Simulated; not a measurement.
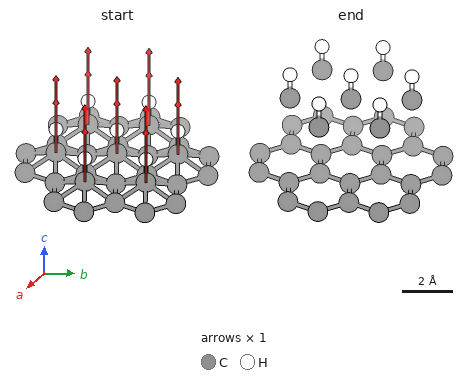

The structure of a slab of composition HC$_{9}$ (cut from the P6_3/mmc phase) before (left) and after (right) a constrained relaxation, at one scale. The red arrows give the displacements, at their true length.

The picture is a ball-and-stick view of the atoms within 4.2 Å of the atom that moves most (axes of the 3 × 3 repeat of the cell, outlined in the plane, without the vacuum), seen from a free direction.

Case: CH put at a hollow C-C site. The slab is the (0 0 1) face of C with CH on it. 4 atoms are held fixed.

Level of theory: DFT PBE+D3(BJ), scalar-relativistic, plane waves, PAW.

The input:
```yaml
crystal:
  lattice:
    - [2.4649796696, 0.0, 0.0]
    - [-1.2324898348, 2.1347350137, 0.0]
    - [0.0, 0.0, 30.2076501055]
  atoms:
    - { symbol: C, position: [0.0, 0.0, 0.2813856823] }
    - { symbol: C, position: [0.6666666667, 0.3333333333, 0.2813856745] }
    - { symbol: C, position: [0.0, 0.0, 0.3929208932] }
    - { symbol: C, position: [0.3333333333, 0.6666666667, 0.3929208853] }
    - { symbol: C, position: [0.0, 0.0, 0.504456104] }
    - { symbol: C, position: [0.6666666667, 0.3333333333, 0.5044560961] }
    - { symbol: C, position: [0.0, 0.0, 0.6159913148] }
    - { symbol: C, position: [0.3333333333, 0.6666666667, 0.615991307] }
    - { symbol: C, position: [0.6666666667, 0.3333333333, 0.6338675812] }
    - { symbol: H, position: [0.6666666667, 0.3333333333, 0.6702821979] }
basis:
  ecutwfc: 420
kpoints:
  mp_grid: { grid: [12, 12, 1] }
hamiltonian:
  xc: pbe
  dispersion: d3bj
scf:
  occupations: { method: gaussian, width: 0.1 }
output:
  forces: true
  eigenvalues: true
  write_density: true
  write_potential: true
  elf: true
  volumetric_format: npy
relax:
  adjacent_minimum: "off"
  f_tol: 0.03
  max_steps: 70
  constraints: [{ sites: [0, 1, 2, 3] }]
efield:
  axis: 3
  dipole_correction: true
  ramp_width: 0.04
```

Command:
```bash
dft run input.yaml --threads 2 --pin off --max-ram 5120MiB --backend cpu --events-out ev --progress --plain --runs-dir out
```

### Summarise the run.

Over 17 accepted moves (18 points after the start) the energy falls by 10.022 eV per cell of the calculation. The largest force component goes from 11 to 0.0052 eV/Å. 1 step only repeated the SCF at the same geometry. The largest moves, 2.63 Å, are those of C9 and H10. H10 goes along the normal (+c). By element the largest moves are H 2.63 Å, C 2.61 Å. The lattice vectors keep their values. Some distances before and after: C7–C9 1.522 → 3.443 Å, C9–H10 1.100 → 1.123 Å. Near contacts open, among them: C7–C9 (1.52 → 3.44 Å), C8–C9 (1.52 → 3.44 Å). Cost: 80 s on 2 threads of AMD EPYC 7R43 64-Core Processor (Zen 3), with other jobs on the host, peak memory 0.49 GiB.

Limits of the set-up: the periodic images lie only 2.5 Å apart, so the values are limited by the cell's size.
